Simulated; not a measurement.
Given this structure:

```
In S
1.0
     6.72169    0.00000    0.00000
    -3.36084    5.82115    0.00000
     0.00000    0.00000   18.10768
In S
12 18
Direct
  0.66667 0.33333 0.18806
  0.33333 0.66667 0.31194
  0.66667 0.33333 0.47861
  0.00000 0.00000 0.35473
  0.33333 0.66667 0.52139
  0.00000 0.00000 0.64527
  0.33333 0.66667 0.81194
  0.66667 0.33333 0.68806
  0.00000 0.00000 0.85473
  0.66667 0.33333 0.97861
  0.00000 0.00000 0.14527
  0.33333 0.66667 0.02139
  0.63115 0.66667 0.41667
  0.33333 0.96449 0.41667
  0.03551 0.36885 0.41667
  0.70218 0.00000 0.25000
  0.00000 0.70218 0.25000
  0.29782 0.29782 0.25000
  0.29782 0.00000 0.75000
  0.00000 0.29782 0.75000
  0.70218 0.70218 0.75000
  0.36885 0.33333 0.58333
  0.66667 0.03551 0.58333
  0.96449 0.63115 0.58333
  0.96449 0.33333 0.08333
  0.66667 0.63115 0.08333
  0.36885 0.03551 0.08333
  0.03551 0.66667 0.91667
  0.33333 0.36885 0.91667
  0.63115 0.96449 0.91667
```

Question: What crystal do these data define?

Answer: Its composition is In2S3. Its lattice is rhombohedral (trigonal R), its space group R-3c (No. 167). Among the common structure types it is corundum. Counting shared atoms by their share gives 12 In, 18 S, or 30 atoms. Each In atom has six S in a distorted octahedral arrangement at 2.62 to 2.76 Å around it. The S atoms are each bonded to four In at 2.62 to 2.76 Å. The bonds build a three-dimensional framework.

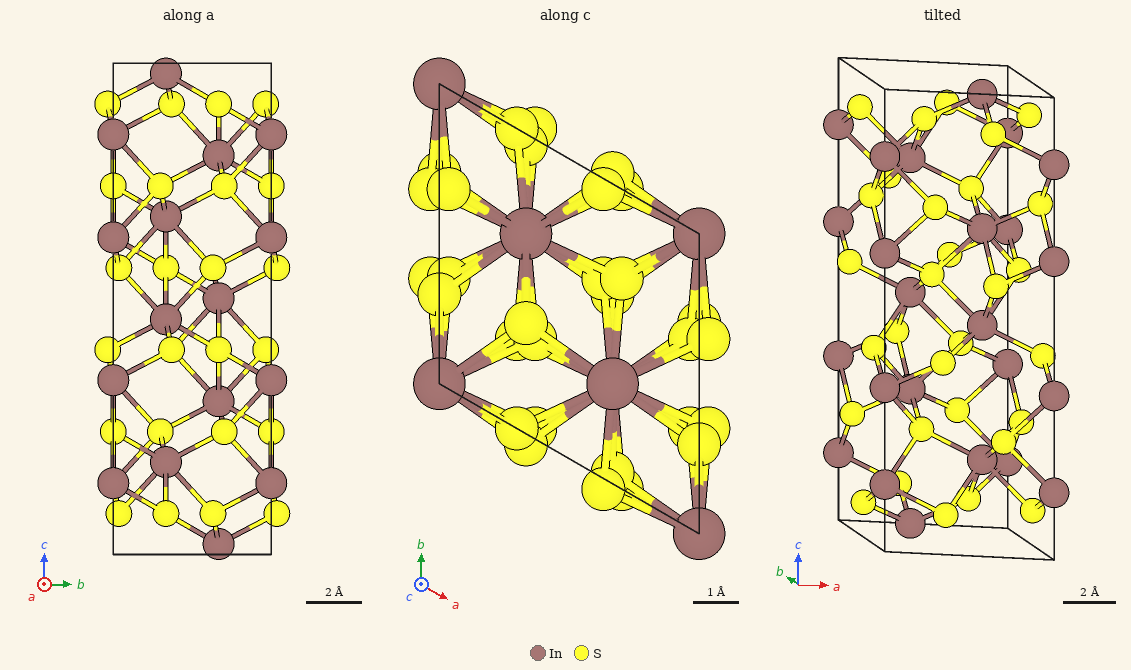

The crystal in a ball-and-stick representation, seen along the a axis, along the c axis and slightly off an axis. Atoms at the boundary of the conventional unit cell (the box) are drawn once for each face, edge or corner they touch. Colours: indium brown, sulfur yellow.

Provenance: a structure based on an entry of the Crystallography Open Database. It was relaxed at fixed volume with the program, DFT PBE, scalar-relativistic, plane waves, PAW.

Timing: the PBE fixed-volume relaxation behind this (10 atoms in its input) needed 86 s of wall time on 2 threads of Arm Neoverse V1, with a peak memory of 0.72 GiB. Launch command: `dft run input.yaml --threads 2 --pin off --max-ram 5120MiB --backend cpu --events-out ev --progress --plain --runs-dir out`. The host was shared, and the program was a development build.
